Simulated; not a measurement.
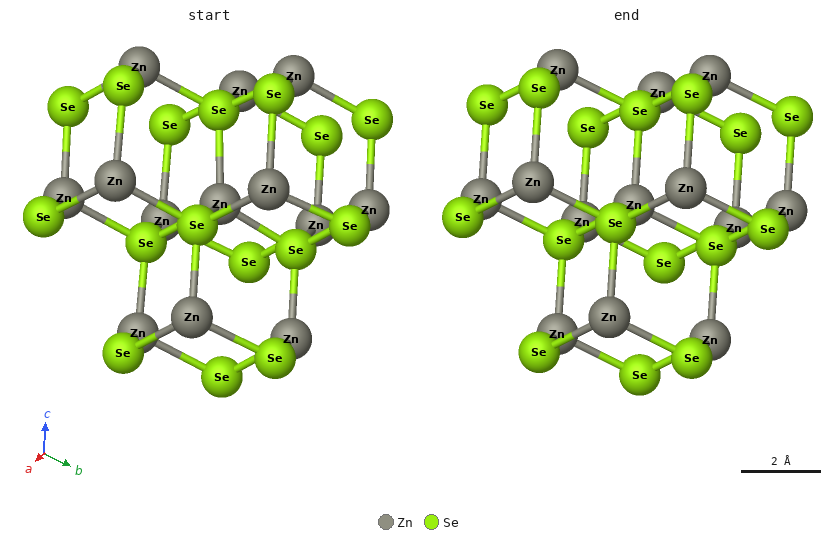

The structure of solid ZnSe (set up in P1) before (left) and after (right) a relaxation, at one scale.

The picture is a ball-and-stick view of the atoms within 5.0 Å of the atom that moves most (axes of the cell of the calculation), seen slightly off an axis.

The calculation used DFT PBEsol, scalar-relativistic, plane waves, PAW. Set-up: plane-wave cutoff 420 eV; k-point mesh 2 × 2 × 2; occupations gaussian; smearing width 0.02 eV; mesh shifted by (0.5, 0.5, 0.5); no spin polarisation; atoms relaxed in a fixed cell; force threshold 0.03 eV/Å; at most 25 steps.

Describe what moved and what it gained.

Answer. The energy falls by 23.7 meV per atom in 2 accepted moves (3 points after the start). Largest force component: 1.1 eV/Å at the start, 0.0095 eV/Å at the end. 1 step only repeated the SCF at the same geometry. The largest moves, 0.12 Å, are those of Zn and Se atoms. Largest moves by element: Zn 0.12 Å, Se 0.12 Å. The cell doesn't change. Among the contacts that change: Se–Zn 2.571 → 2.439 Å, Se–Zn 2.315 → 2.438 Å, Se–Zn 2.537 → 2.440 Å, Se–Zn 2.344 → 2.439 Å. Bond angles that change, for instance: Se–Zn–Se 117.7° → 109.5°, Zn–Se–Zn 115.3° → 109.7°, Se–Zn–Se 103.9° → 109.4°. The space group, which depends on the tolerance, stays P1 (No. 1).

The PBEsol relaxation behind this (32 atoms in its input) took 90 s on 8 threads of Arm Neoverse V1, with a peak memory of 3.7 GiB. Command: `dft run input.yaml --threads 8 --pin off --max-ram 16384MiB --backend cpu --events-out ev --progress --plain --runs-dir out`. The host was shared with other jobs. The program was a development build.
